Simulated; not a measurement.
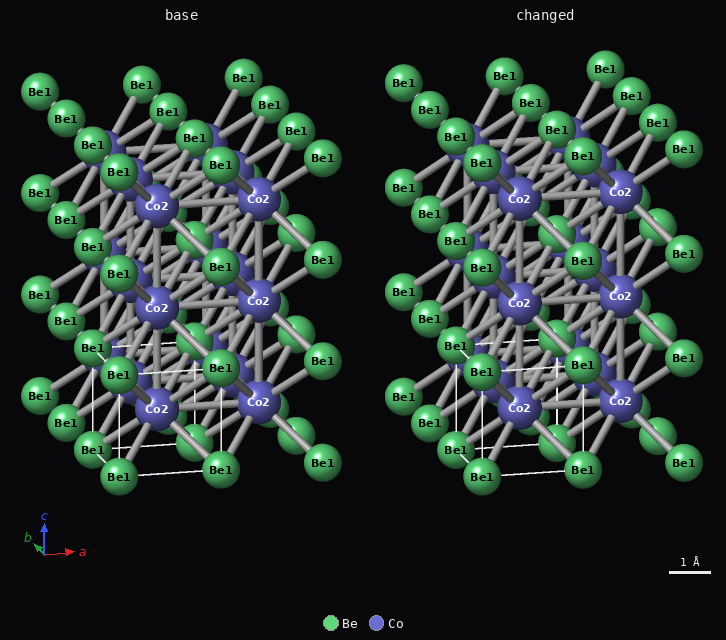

Left: solid BeCo (set up in Pm-3m). Right: the same structure after one change, at the same scale. The picture is a ball-and-stick view of the cell of the calculation, repeated 2 × 3 × 3 with one cell outlined, seen slightly off an axis.

These are results of an electronic-structure code, DFT PBE, scalar-relativistic, plane waves, PAW, not measurements. Settings: plane-wave cutoff 420 eV; k-point mesh 16 × 16 × 16; occupations gaussian; smearing width 0.1 eV; collinear spin.

**What was changed?**

Uniaxial strain along c, +3.0 %, is applied. The a and b axes and the atoms are relaxed.

**How do the computed properties respond?**

Energy change: +5.1 meV per atom. The pressure goes from 0.0 to −2.0 GPa. The principal stresses (compression positive) are −6.1 GPa along c and none across it. The absolute magnetisation per cell goes from 0.47 to 0.48 μB (net moment 0.40 and 0.41 μB). It is metallic before and after. The volume changes by +1.2 %, with a = b 2.593 → 2.570 Å (−0.9 %), c 2.593 → 2.671 Å (+3.0 %). No atom moves by more than 0.005 Å relative to the cell. Among the bonded contacts that change: Co–Co 2.593 → 2.570 to 2.671 Å, Be–Co 2.245 → 2.255 Å. The space group (tolerance 0.01 Å) goes from Pm-3m (No. 221) to P4/mmm (No. 123).

Wall-clock times with 2 atoms in the input, where recorded: PBE single point, 10 s; PBE cell relaxation, 73 s. They ran on one thread (processor not recorded). The times give a sense of scale, and aren't a controlled comparison. The program was a development build.
